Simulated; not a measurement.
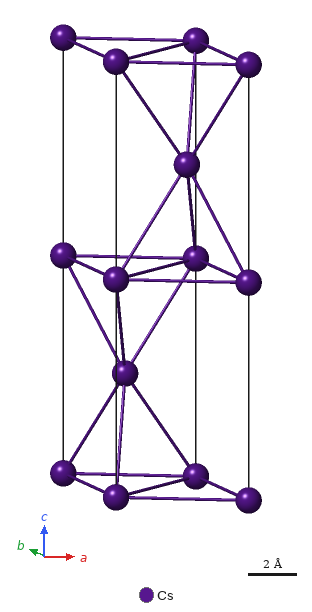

This is a symmetric starting cell of Cs. A ball-and-stick model of the cell of the calculation, seen slightly off an axis.

Theory: DFT PBEsol, scalar-relativistic, plane waves, PAW. (plane-wave cutoff 420 eV; k-point mesh 9 × 9 × 4; occupations gaussian; smearing width 0.1 eV; no spin polarisation)

Change: The cell is strained by −2.4 % along c and −0.9 % across it (volume −4.1 %), the atoms keeping their fractional coordinates. No relaxation follows. The starting cell wasn't computed here and needn't be at equilibrium, so the pressure needn't be due to the change alone.

**What does the calculation give for the changed structure?**

The pressure is −0.2 GPa (not all of it need come from the change, since the unchanged cell can be under pressure at this level too). All forces vanish by symmetry. Among the bonded contacts that change: Cs–Cs 5.636 → 5.530 Å, Cs–Cs 5.566 → 5.517 Å. The space group stays P6_3/mmc (No. 194).

Drawn alike, the variant:

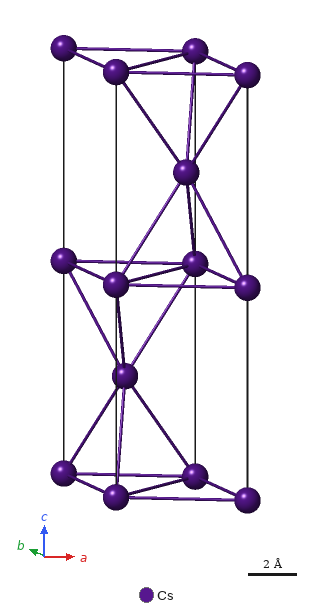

Run time: the PBEsol single point behind this (4 atoms in its input) took 44 s of wall time on one thread (processor not recorded). The command was `dft run input.yaml --threads 1 --pin off --max-ram 1331MiB --backend cpu --events-out ev --progress --plain --runs-dir out`. The program was a development build.
